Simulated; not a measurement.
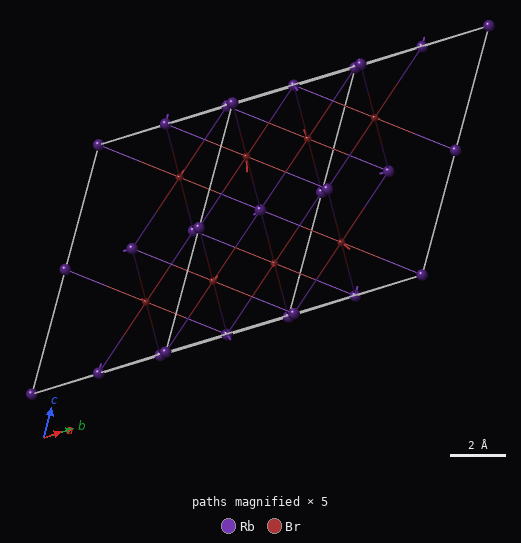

Molecular dynamics of a 16-atom cell of RbBr (built on the measured structure type), of which 44 fs are on record. Lines trace each atom's path, in the colour of its element; spheres stand at the starting positions. The excursions are magnified 5 times. Seen from a free direction in the reduced simulation cell.

These are results of an electronic-structure code, DFT, r2SCAN, plane waves, PAW, not measurements. Settings: plane-wave cutoff 500 eV; k-point mesh 2 × 2 × 2; Fermi-Dirac smearing 0.02 eV; constant energy (NVE); velocities drawn for 100 K; time step 2 fs.

Input
```yaml
crystal:
  lattice:
    - [0.0, 6.9216640948, 6.9216640948]
    - [6.9216640948, 0.0, 6.9216640948]
    - [6.9216640948, 6.9216640948, 0.0]
  atoms:
    - { symbol: Rb, position: [0.0, 0.0, 0.0] }
    - { symbol: Br, position: [0.25, 0.25, 0.25] }
    - { symbol: Rb, position: [0.0, 0.0, 0.5] }
    - { symbol: Br, position: [0.25, 0.25, 0.75] }
    - { symbol: Rb, position: [0.0, 0.5, 0.0] }
    - { symbol: Br, position: [0.25, 0.75, 0.25] }
    - { symbol: Rb, position: [0.0, 0.5, 0.5] }
    - { symbol: Br, position: [0.25, 0.75, 0.75] }
    - { symbol: Rb, position: [0.5, 0.0, 0.0] }
    - { symbol: Br, position: [0.75, 0.25, 0.25] }
    - { symbol: Rb, position: [0.5, 0.0, 0.5] }
    - { symbol: Br, position: [0.75, 0.25, 0.75] }
    - { symbol: Rb, position: [0.5, 0.5, 0.0] }
    - { symbol: Br, position: [0.75, 0.75, 0.25] }
    - { symbol: Rb, position: [0.5, 0.5, 0.5] }
    - { symbol: Br, position: [0.75, 0.75, 0.75] }
kpoints:
  mp_grid: { grid: [2, 2, 2] }
hamiltonian:
  xc: r2scan
scf:
  occupations: { method: fermi_dirac, width: 0.02 }
md:
  ensemble: nve
  temperature: 100
  timestep: 2.0
  n_steps: 30
  initial_velocities: maxwell_boltzmann
  seed: 4298
```

Run as
```bash
dft run input.yaml --threads 4 --pin off --max-ram 3686MiB --backend cpu --events-out ev --progress --plain --runs-dir out
```

Question: What do the traces tell about the motion?

Answer: In the second half of the run the atoms are, in the root-mean-square, this far from where they began (common drift taken out): Br 0.06 Å, Rb 0.05 Å. The run lasts only 44 fs, too short to tell vibration from diffusion. The mean temperature in the second half is 82 K (standard deviation 6 K). The potential energy in the second half lies on average 2.1 meV per atom above the first frame. The total energy stays between 0 and 0.0011 meV per atom of its start. A straight-line fit has a slope that amounts to +0.0011 meV per atom over 44 fs (under 0.1 % of the mean kinetic energy), and the ripple about it is under 0.1 % of the kinetic energy's fluctuation. With a drift under 2 % and a ripple under 7 %, the integration is accurate. The run was cut off by its time limit after 22 steps.

Cost: 7.6 min on 4 threads of Arm Neoverse N1 (shared host), peak memory 2.9 GiB.
